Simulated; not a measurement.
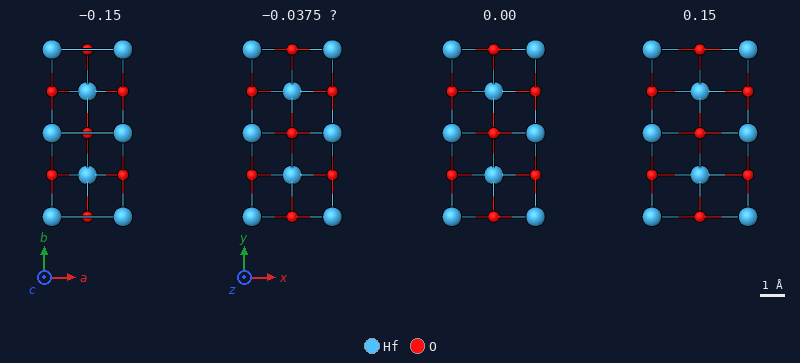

A crystal of HfO2 (P4_2/nmc): the cell is strained along x alone, with the atoms kept at their fractional coordinates. x, y and z are the Cartesian axes of the input. Style: ball-and-stick. Shown: the cell of the calculation, repeated 1 × 2 × 2 with one cell outlined, along the c axis.

Computed with DFT PBE, scalar-relativistic, plane waves, PAW. Set-up: plane-wave cutoff 420 eV; k-point mesh 6 × 6 × 4; occupations gaussian; smearing width 0.05 eV; no spin polarisation. Energies (free energies at the smearing named) are counted from the relaxed crystal.

```
 strain  ΔE (meV/atom)
−0.1500            527
−0.1125            267
−0.0750            107
−0.0375              ?
 0.0000              0
 0.0375             20
 0.0750             71
 0.1125            146
 0.1312            190
 0.1500            236
```

Question: Estimate the missing energy from the other rows, and compare with the calculation.

Answer: A straight line between the two neighbours gives 54 meV/atom. A cubic through the four nearest rows (−0.1125, −0.0750, 0.0000, 0.0375) gives, with Lagrange weights, (−0.1667)(267) + (0.6667)(107) + (0.6667)(0) + (−0.1667)(20) = 23 meV/atom. The calculation gives 24 meV/atom, so the cubic is 1 meV/atom too low and the straight line 30 meV/atom too high, as the curve bends upwards here.

The whole profile:

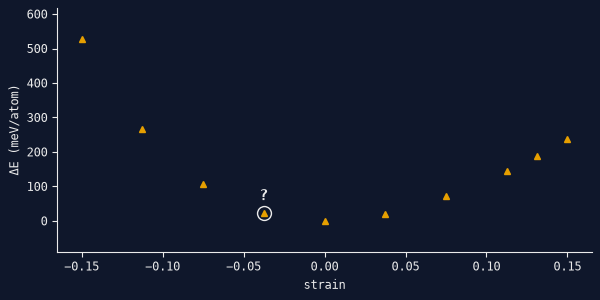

Run times: 10 of the runs behind this (PBE single point; inputs of 6 atoms) took 4.3 to 9.4 s of wall time each (median 6.7 s), on one thread of Arm Neoverse V2. Launch command: `dft run input.yaml --threads 1 --pin off --max-ram 2560MiB --backend cpu --events-out ev --progress --plain --runs-dir out`. The hosts were shared with other jobs. The program was a development build.
